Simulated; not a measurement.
System: a (001) slab cut from Al (P6_3/mmc), unrelaxed, 8 atoms in the cell.

```xyz
8
Lattice="2.8222 0.0000 0.0000 -1.4111 2.4441 0.0000 0.0000 0.0000 31.2086" Properties=species:S:1:pos:R:3 pbc="T T T"
Al    0.0000    1.6294    7.5000
Al    0.0000    0.0000    9.8155
Al    1.4111    0.8147   12.1310
Al    0.0000    0.0000   14.4465
Al    0.0000    1.6294   16.7621
Al    0.0000    0.0000   19.0776
Al    1.4111    0.8147   21.3931
Al    0.0000    0.0000   23.7086
```

DFT r2SCAN, scalar-relativistic, plane waves, PAW, no spin polarisation, 12×12×1 k mesh, 500 eV cutoff, Gaussian smearing of 0.1 eV.

What does the potential across the slab give for the work function?

The work function is 4.18 eV on the top face and 4.21 eV on the bottom face. The two vacuum levels nearly agree, so the slab has next to no dipole along its normal. The outermost atoms are 16.2 Å apart, which leaves 15.0 Å of vacuum in a cell 31.2 Å high.

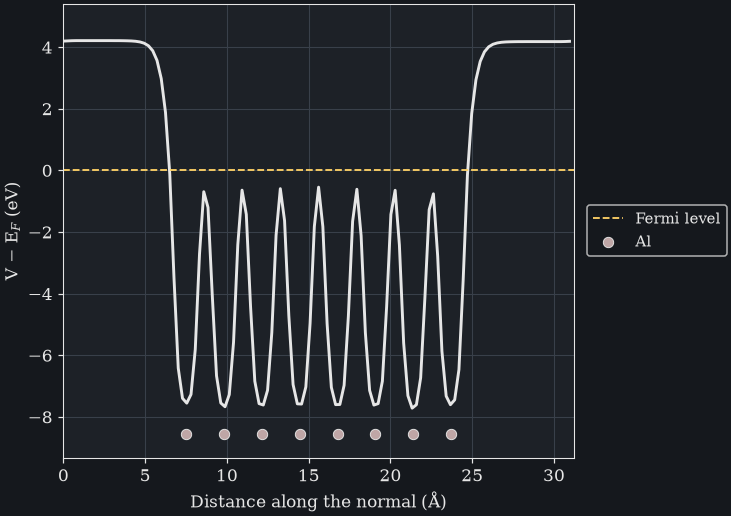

Plane-averaged electrostatic potential energy of an electron across the slab; circles at the bottom mark the heights of the atoms.

Cost: the r2SCAN single point behind this (8 atoms in its input) needed 24 s of wall time on one thread of Intel Xeon Platinum 8259CL (Skylake/Cascade Lake), with a peak memory of 0.97 GiB. The host was shared, so the time is rough. The program was a development build.
